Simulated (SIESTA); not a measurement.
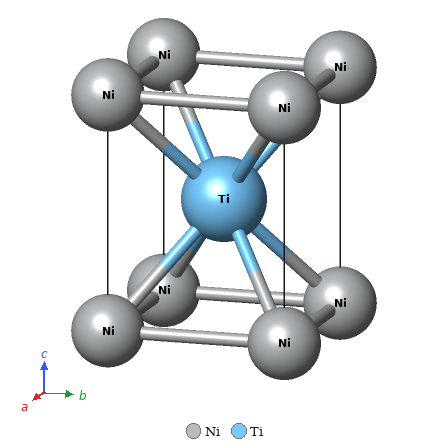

System: TiNi, space group P4/mmm (No. 123). The picture shows the conventional cell.

Structure:
```
Ni Ti
1.0
     2.73580    0.00000    0.00000
     0.00000    2.73580    0.00000
     0.00000    0.00000    3.58141
Ni Ti
1 1
Cartesian
  0.0000 0.0000 0.0000
  1.3679 1.3679 1.7907
```

How it was computed, with SIESTA 5.4.2: DFT in numerical atomic orbitals with pseudopotentials, collinear spins; energies at scaled volumes of the given cell, shape and fractions fixed, counted from the fit's minimum, third-order Birch-Murnaghan fit. Level: PBEsol, collinear spin.

```tsv
setting	value
k mesh	10×10×8
occupations	Fermi–Dirac
smearing width	0.05 eV
potentials	PseudoDojo 0.4 standard, converted to PSML, two zetas on semicore shells
program settings	basis DZP, mesh cutoff 800 Ry
```

Predict the energy and pressure against volume. The volume takes the values 12.60, 12.87, 13.13, 13.40, 13.67, 13.94, 14.21 Å³/atom.

A third-order Birch–Murnaghan fit gives V0 = 12.82 Å³/atom, B0 = 187 GPa and B′ = 4.7. The energy is 2.25 meV/atom at volume 12.60 Å³/atom and 72.14 meV/atom at 14.21 Å³/atom; the lowest computed point is at volume 12.87 Å³/atom (0.10 meV/atom). The pressure falls from 3.25 GPa at volume 12.60 Å³/atom to −15.21 GPa at 14.21 Å³/atom, and changes sign near 12.82 Å³/atom.

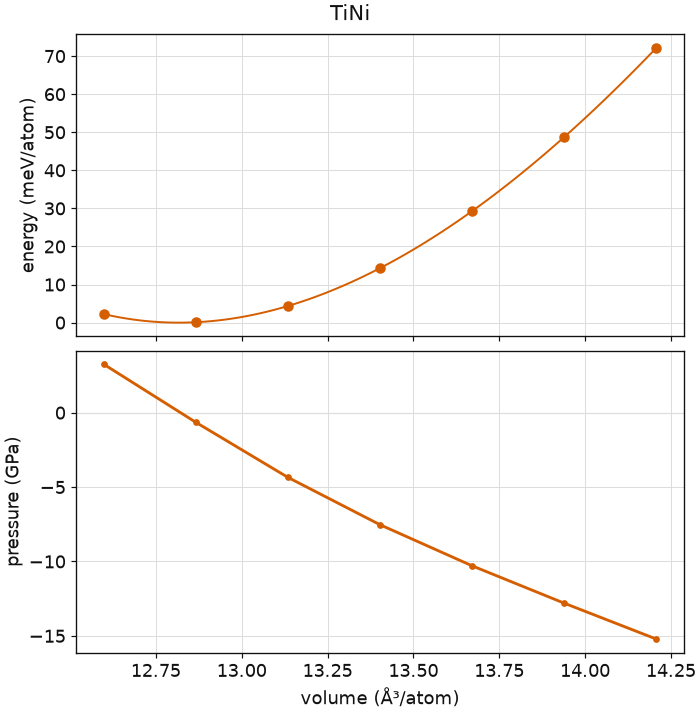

Limits of the calculation: mulliken charges mean little with such far-reaching orbitals; short basis over semicore shells; the atomic fractions, and in a volume scan the shape, are frozen while scaling, which makes layered, chain and framework solids too stiff.

Run time: the PBEsol equation of state behind this (2 atoms in its input) took 24 min on one thread of Intel Xeon 6975P-C (Granite Rapids). The host was shared, so the time is rough.
